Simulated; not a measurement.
System: HgSe, space group F-43m (No. 216).

Structure:
```cif
data_structure
_symmetry_space_group_name_H-M 'P 1'
_symmetry_Int_Tables_number 1
_cell_length_a 4.2978
_cell_length_b 4.2978
_cell_length_c 4.2978
_cell_angle_alpha 60.000
_cell_angle_beta 60.000
_cell_angle_gamma 60.000
_cell_volume 56.13
loop_
_atom_site_label
_atom_site_type_symbol
_atom_site_fract_x
_atom_site_fract_y
_atom_site_fract_z
_atom_site_occupancy
Hg1 Hg 0.00000 0.00000 0.00000 1
Se1 Se 0.75000 0.75000 0.75000 1
```

Calculation: plane-wave DFT, no spin polarisation; energies at scaled volumes of the given cell, shape and fractions fixed, counted from the fit's minimum, third-order Birch-Murnaghan fit. Level: HSE06.

- k mesh: 4×4×4
- occupations: Fermi–Dirac
- smearing width: 0.05 eV
- potentials: built-in PAW
- wave cutoff: 420 eV
- density cutoff: 1680 eV

What does the calculation give for the energy and pressure against volume? The volume takes the values 26.38, 26.94, 27.51, 28.07, 28.63, 29.19, 29.75 Å³/atom.

A third-order Birch–Murnaghan fit gives V0 = 29.70 Å³/atom, B0 = 49 GPa and B′ = 5.0. The energy falls from 71.62 meV/atom at volume 26.38 Å³/atom to 0.01 meV/atom at 29.75 Å³/atom. The pressure falls from 7.78 GPa at volume 26.38 Å³/atom to −0.11 GPa at 29.75 Å³/atom, and changes sign near 29.69 Å³/atom.

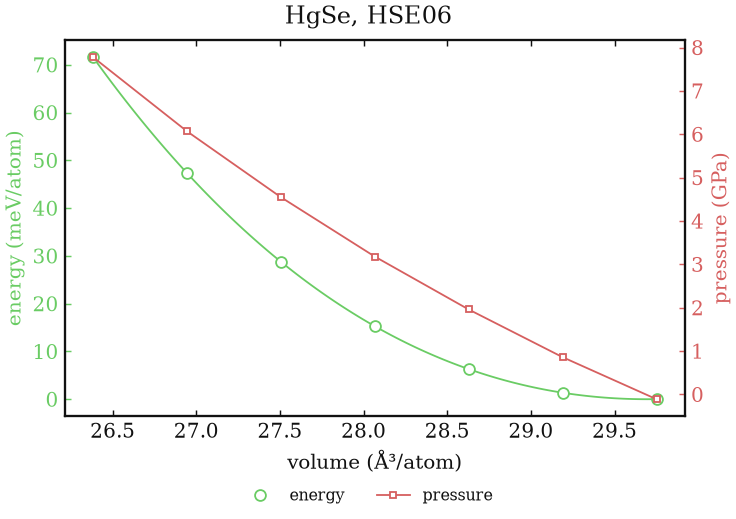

Keep in mind: coarse k mesh; the fit and the printed pressures may not fully agree, or the minimum may lie near the end of the range; spin-orbit coupling left out, heavy elements.

Timing: the HSE06 equation of state behind this (2 atoms in its input) took 78 s on 2 threads of AMD EPYC 7R13 (Zen 3). The host was shared, so the time is rough. The program was a development build.
